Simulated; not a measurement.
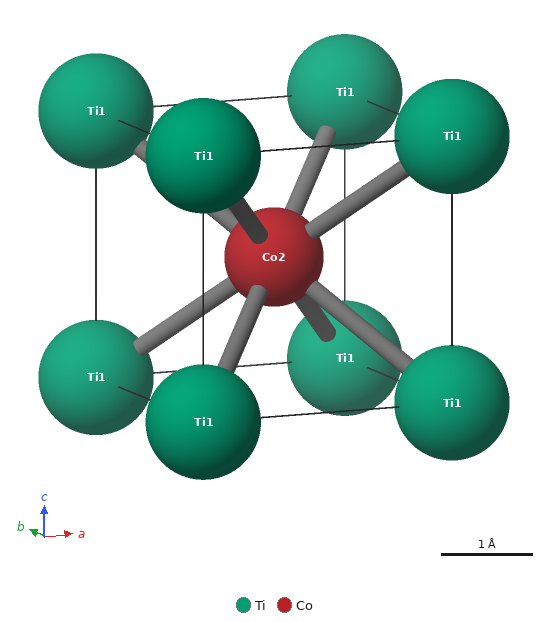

Fig. 1: The structure of run 1 (ball-and-stick view of the cell of the calculation, seen slightly off an axis; atoms are numbered from 1 in the order of the input). An atom can appear more than once, as a periodic image. Near neighbours in the periodic cell (some may lie outside the picture): Ti has 8 Co at 2.59 Å; Co has 8 Ti at 2.59 Å.

## What a change does: geometry relaxation on TiCo

System: TiCo (Pm-3m, 2 atoms in the cell).
Method of run 1: DFT PBE, scalar-relativistic, plane waves, PAW, spin-polarised.

The structure derives from a Materials Project entry. Text and figures count atoms from 1; the logs count them from 0 in places.

### Input, run 1
```yaml
crystal:
  lattice:
    - [2.98611099, 0.0, 0.0]
    - [0.0, 2.98611099, 0.0]
    - [0.0, 0.0, 2.98611099]
  atoms:
    - { symbol: Ti, position: [0.0, 0.0, 0.0] }
    - { symbol: Co, position: [0.5, 0.5, 0.5], spin: 0.6 }
basis:
  ecutwfc: 420
kpoints:
  mp_grid: { grid: [14, 14, 14] }
hamiltonian:
  xc: pbe
scf:
  occupations: { method: gaussian, width: 0.1 }
output:
  forces: true
  stress: true
  eigenvalues: true
  populations: true
magnetization:
  spin_polarized: true
relax:
  adjacent_minimum: "off"
  f_tol: 0.005
  max_steps: 80
  cell: { stress_tol: 0.05 }
```

Launched with:
```bash
dft run input.yaml --threads 4 --pin off --max-ram 11264MiB --backend cpu --events-out ev --progress --plain --runs-dir out
```

Hardware: 4 threads of AMD EPYC 7571, 16 GiB of memory available, shared host.

### Output, shortened to warnings, some set-up lines, iterations and results (run 1)
```
Basis set: ecut = 420 eV, 485 PW (Γ), exchange–correlation on 40×40×40 points (8 copies of the dense FFT grid, shifted against one another)
Symmetry: 48 space group operations
k-points: 120 of 2744
Initial density: superposition of atomic densities (chi_scale 0.1, normalization cell)
[...]
SCF iter   1: F=—  HF=-7626.290821 eV  |F-HF|=—  |Δ(HF+E_count)|=         —  Δρ=6.06e-2 (↑3.54e-2 ↓6.06e-2)  dr2=1.57e0  dr2_m=6.96e-2  M=0.665 μB ∫|m|=0.721 μB  β_m=0.30  …
SCF iter   2: F=—  HF=-7625.803962 eV  |F-HF|=—  |Δ(HF+E_count)|=   4.87e-1  Δρ=2.80e-2 (↑2.76e-2 ↓2.80e-2)  dr2=7.66e-1  dr2_m=4.51e-2  M=0.662 μB ∫|m|=0.742 μB  β_m=0.38  …
SCF iter   3: F=—  HF=-7626.345353 eV  |F-HF|=—  |Δ(HF+E_count)|=   5.41e-1  Δρ=2.98e-2 (↑9.76e-3 ↓2.98e-2)  dr2=2.25e-1  dr2_m=4.62e-2  M=0.732 μB ∫|m|=0.797 μB  β_m=0.35  …
SCF iter   4: F=—  HF=-7626.401180 eV  |F-HF|=—  |Δ(HF+E_count)|=         —  Δρ=3.67e-2 (↑3.67e-2 ↓2.32e-2)  dr2=7.32e-2  dr2_m=2.08e-1  M=0.891 μB ∫|m|=1.023 μB  β_m=0.35  …
SCF iter   5: F=—  HF=-7626.563341 eV  |F-HF|=—  |Δ(HF+E_count)|=   1.62e-1  Δρ=2.73e-2 (↑1.53e-2 ↓2.73e-2)  dr2=3.04e-2  dr2_m=1.07e-1  M=0.894 μB ∫|m|=1.056 μB  β_m=0.51  …
[... 25 lines ...]
SCF iter   4: F=—  HF=-7626.626586 eV  |F-HF|=—  |Δ(HF+E_count)|=  6.37e-12  Δρ=4.25e-7 (↑3.11e-7 ↓4.25e-7)  dr2=7.80e-11  dr2_m=1.63e-12  M=0.887 μB ∫|m|=1.106 μB  β_m=0.46  …
SCF iter   5: F=—  HF=-7626.626586 eV  |F-HF|=—  |Δ(HF+E_count)|=  1.82e-11  Δρ=1.83e-7 (↑1.83e-7 ↓5.41e-8)  dr2=4.50e-12  dr2_m=2.94e-12  M=0.887 μB ∫|m|=1.106 μB  β_m=0.67  …
SCF iter   6: F=-7626.626586 eV  HF=-7626.626586 eV  |F-HF|=9.09e-13  |Δ(HF+E_count)|=    0.00e0  Δρ=4.27e-8 (↑4.27e-8 ↓2.76e-8)  dr2=1.28e-12  dr2_m=6.29e-14  M=0.887 μB …
SCF 3 converged in 6 iterations: F = -7626.626586 eV  dr2 = 1.28e-12
relax step   3: F+E_penalty+E_count = -7626.62658622 eV  Δ(F+E_penalty+E_count) = +1.632e-6 eV  max|allowed force component| = 2.432e-30 eV/Å  Δτ_max = 0.0000 Å  P = -0.006 …
basis re-selected at this cell: Δ(F+E_penalty+E_count) = +1.632e-6 eV, ΔP = -0.001 GPa vs the last step (what re-selecting the basis moved, of the pressure what is left beyond the Pulay correction that the steps carried, after the strain that the cell walked since its last selection, with what the …
SCF converged after 6 iterations
Magnetization: 0.8867 μB (14.9433 up, 14.0567 down)
Absolute magnetization: 1.1112 μB (∫|ρ↑−ρ↓|, with the PAW one-centre terms)
Spin contamination: 0.0734 ħ² per cell (⟨S²⟩ above its minimum at these occupations)
Per-site moments (μB) at R_I (Å): [(-0.0323138706514112, 1.0665577068435397), (0.9889472338558172, 1.0665577068435397)]
Free energy (F): -7626.626586 eV
Harris-Foulkes:  -7626.626586 eV  (|F-HF|=9.09e-13)
Internal energy: -7626.617087 eV  (E = F + TS)
E sigma→0 (E₀):  -7626.621836 eV
Entropy (-TS):   -0.009499 eV (-4.750 meV/atom)
Fermi energy:    16.652170 eV
--- Per-component energies (eV) ---
  E_band       = -404.765055
  E_kinetic    = 729.210917
  E_local      = -3882.127476  (includes V_loc(G=0)·N_el)
  E_nonlocal   = 459.836499
  E_hartree    = 1638.600418
  E_xc         = -257.691529
  E_vxc        = -328.745439  (∫ρ·V_xc dr)
  E_paw        = -2562.738685  (= ΣΔE_a)
  E_vpaw       = -660.140526  (= ΣTr[D̂ρ^β])
  E_aug_tail   = 0.000175  (compensation charges beyond the density's cutoff)
  E_ewald      = -3751.707405
  E_smearing   = -0.009499  (= −TS)
  E_closure    = -0.000000  (closes the sum)
  Σ components = -7626.626586   (vs F -7626.626586, Δ=0.00e0)
--- Forces (eV/Å), atoms counted from 1 ---
  atom   1  Ti     0.00000000     0.00000000     0.00000000
  atom   2  Co     0.00000000    -0.00000000     0.00000000
  max |Σ_I F_I| component: 4.21e-30 eV/Å
--- Stress (GPa, compression-positive) ---
       -0.005611      -0.000000      -0.000000
       -0.000000      -0.005611      -0.000000
       -0.000000      -0.000000      -0.005611
  P = ⅓ Tr σ = -0.0056 GPa (-0.056 kbar)
--- Relaxed structure (2 steps of the walk, 2 accepted, 1 SCFs on fresh bases) ---
  F+E_penalty+E_count = -7626.62658622 eV   max|allowed force component| = 2.432e-30 eV/Å   (the final SCF, on the basis selected at the relaxed cell)
  cell:  # Å, volume = 26.6127 Å³
    - [2.9855872928600613, 1.6049416203226965e-35, -1.6049416203226965e-35]
[...]
```

The input of run 2 differs as follows (lines with − go, lines with + come):
```diff
+  max_iter: 75
-  populations: true
+  initial_magnetization: 40
```

Predict how the results change.

The energy is the same within 0.01 meV per atom. The number of SCF iterations is the same. On the same kind of shared host run 2 took about 2 times as long.

### Output, shortened to warnings, some set-up lines, iterations and results (run 2)
```
Warning: where an SCF of this run starts from atoms to list the orders of its open shells, Ti (site 0, from 0) starts with 2.00 μB on its 3d shell, in the place of the 39.40 μB that the deck gives it: its open shells can hold no more by Hund's first rule. To start from spheres of the given moment, type scf.initial_density.shell_occupations: []
Basis set: ecut = 420 eV, 485 PW (Γ), exchange–correlation on 40×40×40 points (8 copies of the dense FFT grid, shifted against one another)
Symmetry: 48 space group operations
k-points: 120 of 2744
Initial density: superposition of atomic densities (chi_scale 0.1, normalization cell)
[...]
SCF iter   1: F=—  HF=-7625.480183 eV  |F-HF|=—  |Δ(HF+E_count)|=         —  Δρ=1.10e-1 (↑1.10e-1 ↓5.73e-2)  dr2=2.42e0  dr2_m=1.05e0  M=1.015 μB ∫|m|=1.076 μB  β_m=0.30  …
SCF iter   2: F=—  HF=-7625.104041 eV  |F-HF|=—  |Δ(HF+E_count)|=   3.76e-1  Δρ=6.40e-2 (↑6.40e-2 ↓3.80e-2)  dr2=8.57e-1  dr2_m=5.13e-1  M=1.037 μB ∫|m|=1.078 μB  β_m=0.40  …
SCF iter   3: F=—  HF=-7625.886077 eV  |F-HF|=—  |Δ(HF+E_count)|=   7.82e-1  Δρ=3.48e-2 (↑2.71e-2 ↓3.48e-2)  dr2=1.63e-1  dr2_m=1.72e-1  M=1.040 μB ∫|m|=1.078 μB  β_m=0.44  …
SCF iter   4: F=—  HF=-7626.645674 eV  |F-HF|=—  |Δ(HF+E_count)|=         —  Δρ=7.16e-2 (↑6.58e-2 ↓7.16e-2)  dr2=3.18e-2  dr2_m=1.14e0  M=0.951 μB ∫|m|=1.034 μB  β_m=1.00  …
SCF iter   5: F=—  HF=-7626.698778 eV  |F-HF|=—  |Δ(HF+E_count)|=   5.31e-2  Δρ=3.86e-2 (↑3.86e-2 ↓3.77e-2)  dr2=9.83e-1  dr2_m=6.21e-4  M=0.918 μB ∫|m|=1.058 μB  β_m=0.44  …
[... 25 lines ...]
SCF iter   5: F=—  HF=-7626.626586 eV  |F-HF|=—  |Δ(HF+E_count)|=  1.73e-11  Δρ=1.01e-7 (↑1.01e-7 ↓5.37e-8)  dr2=6.42e-13  dr2_m=1.08e-12  M=0.887 μB ∫|m|=1.106 μB  β_m=0.60  …
SCF iter   6: F=—  HF=-7626.626586 eV  |F-HF|=—  |Δ(HF+E_count)|=  3.64e-12  Δρ=4.17e-8 (↑4.17e-8 ↓2.27e-8)  dr2=1.53e-13  dr2_m=1.90e-13  M=0.887 μB ∫|m|=1.106 μB  β_m=0.80  …
SCF iter   7: F=-7626.626586 eV  HF=-7626.626586 eV  |F-HF|=9.09e-12  |Δ(HF+E_count)|=  9.09e-13  Δρ=1.36e-7 (↑8.48e-8 ↓1.36e-7)  dr2=1.29e-11  dr2_m=1.67e-13  M=0.887 μB …
SCF 3 converged in 7 iterations: F = -7626.626586 eV  dr2 = 1.29e-11
relax step   3: F+E_penalty+E_count = -7626.62658631 eV  Δ(F+E_penalty+E_count) = +1.622e-6 eV  max|allowed force component| = 7.520e-29 eV/Å  Δτ_max = 0.0000 Å  P = -0.005 …
basis re-selected at this cell: Δ(F+E_penalty+E_count) = +1.622e-6 eV, ΔP = -0.001 GPa vs the last step (what re-selecting the basis moved, of the pressure what is left beyond the Pulay correction that the steps carried, after the strain that the cell walked since its last selection, with what the …
SCF converged after 7 iterations
Magnetization: 0.8867 μB (14.9433 up, 14.0567 down)
Absolute magnetization: 1.1112 μB (∫|ρ↑−ρ↓|, with the PAW one-centre terms)
Spin contamination: 0.0734 ħ² per cell (⟨S²⟩ above its minimum at these occupations)
Per-site moments (μB) at R_I (Å): [(-0.03230959540336823, 1.0665555619731968), (0.988936269713809, 1.0665555619731968)]
Free energy (F): -7626.626586 eV
Harris-Foulkes:  -7626.626586 eV  (|F-HF|=9.09e-12)
Internal energy: -7626.617087 eV  (E = F + TS)
E sigma→0 (E₀):  -7626.621837 eV
Entropy (-TS):   -0.009500 eV (-4.750 meV/atom)
Fermi energy:    16.652292 eV
--- Per-component energies (eV) ---
  E_band       = -404.761758
  E_kinetic    = 729.211298
  E_local      = -3882.116122  (includes V_loc(G=0)·N_el)
  E_nonlocal   = 459.836526
  E_hartree    = 1638.596390
  E_xc         = -257.691650
  E_vxc        = -328.745604  (∫ρ·V_xc dr)
  E_paw        = -2562.738752  (= ΣΔE_a)
  E_vpaw       = -660.140636  (= ΣTr[D̂ρ^β])
  E_aug_tail   = 0.000175  (compensation charges beyond the density's cutoff)
  E_ewald      = -3751.714950
  E_smearing   = -0.009500  (= −TS)
  E_closure    = -0.000000  (closes the sum)
  Σ components = -7626.626586   (vs F -7626.626586, Δ=0.00e0)
--- Forces (eV/Å), atoms counted from 1 ---
  atom   1  Ti    -0.00000000    -0.00000000    -0.00000000
  atom   2  Co    -0.00000000    -0.00000000    -0.00000000
  max |Σ_I F_I| component: 1.53e-28 eV/Å
--- Stress (GPa, compression-positive) ---
       -0.004614      -0.000000      -0.000000
       -0.000000      -0.004614      -0.000000
       -0.000000      -0.000000      -0.004614
  P = ⅓ Tr σ = -0.0046 GPa (-0.046 kbar)
--- Relaxed structure (2 steps of the walk, 2 accepted, 1 SCFs on fresh bases) ---
  F+E_penalty+E_count = -7626.62658631 eV   max|allowed force component| = 7.520e-29 eV/Å   (the final SCF, on the basis selected at the relaxed cell)
  cell:  # Å, volume = 26.6126 Å³
    - [2.9855812887802076, 1.6049416203226965e-35, -8.024708101613482e-36]
[...]
```

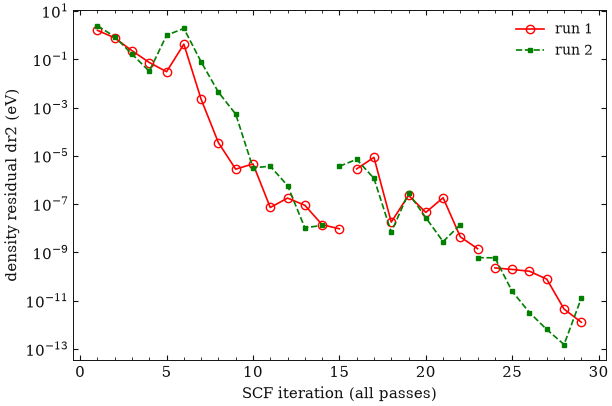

Fig. 2: Convergence of the two runs: density residual dr2 against the SCF iteration. A break in a curve parts two SCF passes. Run 1 takes 29 iterations in all, and run 2 takes 29.

### The two runs side by side

```csv
quantity,run 1,run 2
outcome,converged,converged
free energy per atom (eV),−3813.3133,−3813.3133
"energy per atom, smearing taken to zero (eV)",−3813.3109,−3813.3109
gap on the mesh (eV),0.00,0.00
net moment of the cell (μB),0.89,0.89
absolute moment of the cell (μB),1.11,1.11
pressure (GPa),−0.01,0.00
largest force (eV/Å),0.000,0.000
SCF iterations,29,29
irreducible k-points,120,120
wall time (shared host),15 s,31 s
```

For run 2: A setting was made wrong on purpose: a spin that needn't suit the system (`magnetization`). It hardly changed the energy here: the run converged to that of the sound run within 1 meV per atom. Warnings: starting moments were lost or changed.
